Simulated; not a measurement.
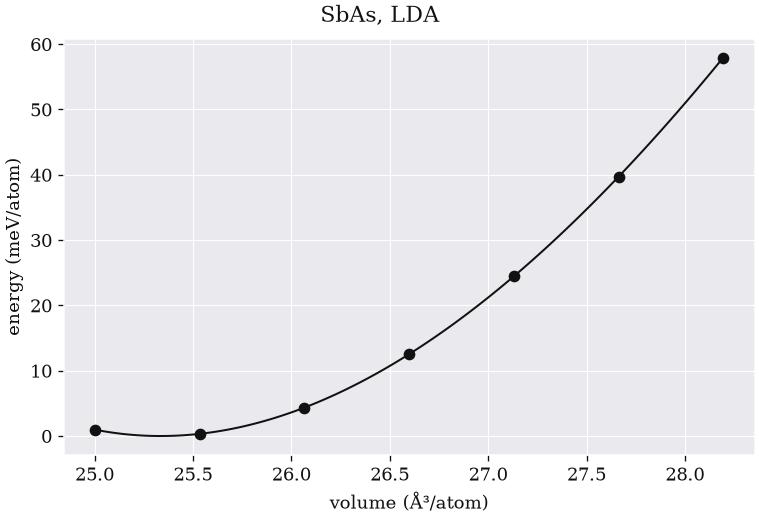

The figure shows the energy against volume for SbAs, space group R3m (No. 160).

Starting cell:
```
Sb As
1.0
     2.03271    1.17359    3.71659
    -2.03271    1.17359    3.71659
     0.00000   -2.34718    3.71659
Sb As
1 1
Direct
  0.77090 0.77090 0.77090
  0.22910 0.22910 0.22910
```

How it was computed, with an electronic-structure code: plane-wave DFT, no spin polarisation; energies at scaled volumes of the given cell, shape and fractions fixed, counted from the fit's minimum, third-order Birch-Murnaghan fit. Level: LDA.

| setting | value |
| --- | --- |
| k mesh | 8×8×8 |
| occupations | Fermi–Dirac |
| smearing width | 0.05 eV |
| potentials | built-in PAW |
| wave cutoff | 420 eV |
| density cutoff | 1680 eV |

This calculation gives: equilibrium volume 25.34 Å³/atom and bulk modulus 69.5 GPa.

Now the level changes from LDA to r2SCAN. The second calculation uses wave cutoff 500.0 eV. What happens?

The equilibrium volume rises from 25.34 to 26.53 Å³/atom (+4.7 %) and the bulk modulus falls from 69.5 to 63.5 GPa (−8.6 %).

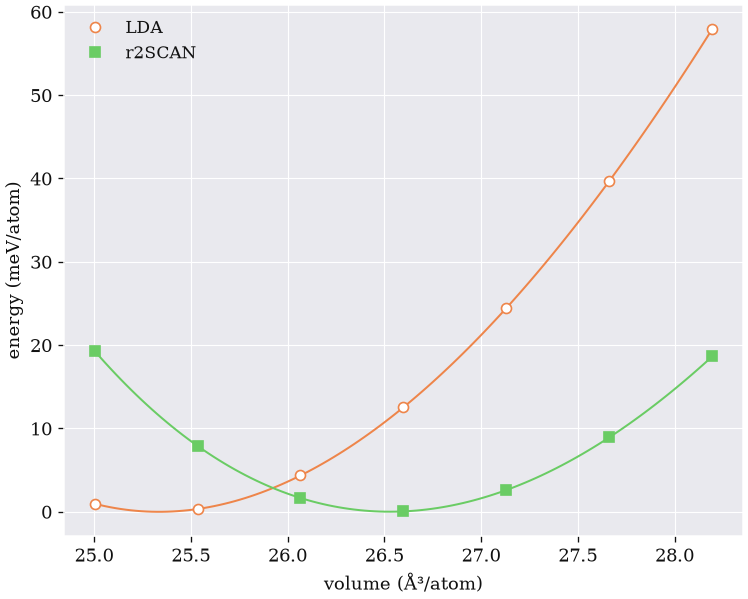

The two results together.

For both, limits of the calculation: shape and atomic fractions are frozen while scaling, which makes layered, chain and framework solids too stiff.

V0 and the bulk modulus come from third-order Birch–Murnaghan fits.

Wall time of the runs with 2 atoms in the input: LDA single point (7 runs), 5.9 to 6.9 s each; r2SCAN single point (7 runs), 12 to 18 s each; LDA equation of state, 46 s; r2SCAN equation of state, 1.8 min. They ran on 2 threads of Intel Xeon at 2.5 GHz (Skylake/Cascade Lake). Each time covers all that its run computed. The hosts were shared with other jobs. The program was a development build.
